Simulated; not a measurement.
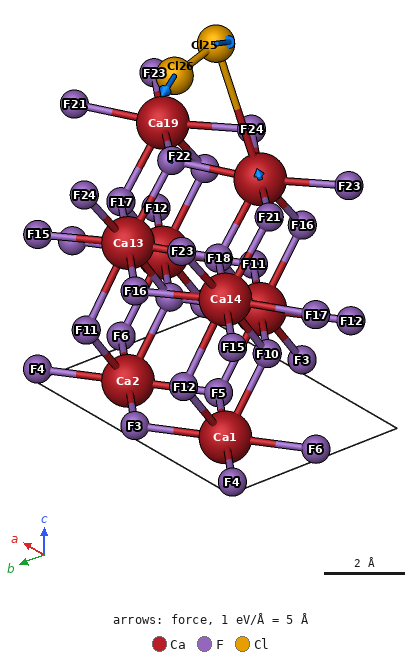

Starting geometry of a slab of composition Ca₄ClF₈ (cut from the Fm-3m phase) with the computed forces as blue arrows. A ball-and-stick model of the cell of the calculation, outlined in the plane, without the vacuum (origin shifted), seen from a free direction.

Case: 1 Cl2 a cell, flat, over a bridge F-Ca site. The slab is the (1 1 0) face of CaF2 with Cl2 on it. 12 atoms are held fixed.

These are results of DFT PBE+D3(BJ), scalar-relativistic, plane waves, PAW, not measurements. Set-up: plane-wave cutoff 420 eV; k-point mesh 2 × 3 × 1; occupations gaussian; smearing width 0.05 eV; no spin polarisation; dipole correction; atoms relaxed in a fixed cell; force threshold 0.04 eV/Å; at most 100 steps.

What follows when this structure is relaxed?

It isn't relaxed: the largest force vector, on a Cl atom, is 0.21 eV/Å. The final displacements have little in common with the starting forces (cosine between the two patterns −0.16). Over 25 accepted moves (26 points after the start) the energy falls by 0.255 eV per cell of the calculation. Largest force component left free by the constraints: 0.18 eV/Å at the start, 0.035 eV/Å at the end. 1 step only repeated the SCF at the same geometry. The forces were under the threshold at step 4 (counted from 0), but the run went on from there. The atom that moves furthest is a Cl atom (2.43 Å within the plane). Largest moves by element: Cl 2.43 Å, F 0.12 Å, Ca 0.07 Å. The lattice vectors keep their values. Near-neighbour distances that change, for instance: Ca–Cl 4.742 → 3.007 Å, Ca–Cl 3.896 → 4.710 Å, Ca–F 2.339 → 2.493 Å, Ca–F 2.339 → 2.285 Å. New near contacts form, among them: Ca–Cl (4.74 → 3.01 Å). Among the angles between lasting bonds that change: F–Ca–F 113.5° → 108.4°, Ca–F–Ca 111.6° → 116.2°, F–Ca–F 171.3° → 175.4°.

Limits of the set-up: the periodic images lie only 5.5 Å apart, so the values are limited by the cell's size.

Cost: the PBE+D3(BJ) relaxation behind this (26 atoms in its input) took 4.9 min (wall time) on 4 threads of Intel Xeon 6975P-C (Granite Rapids), with a peak memory of 2.2 GiB. Launch command: `dft run input.yaml --threads 4 --pin off --max-ram 10240MiB --backend cpu --events-out ev --progress --plain --runs-dir out`. The host was shared, so the time is rough. The program was a development build.
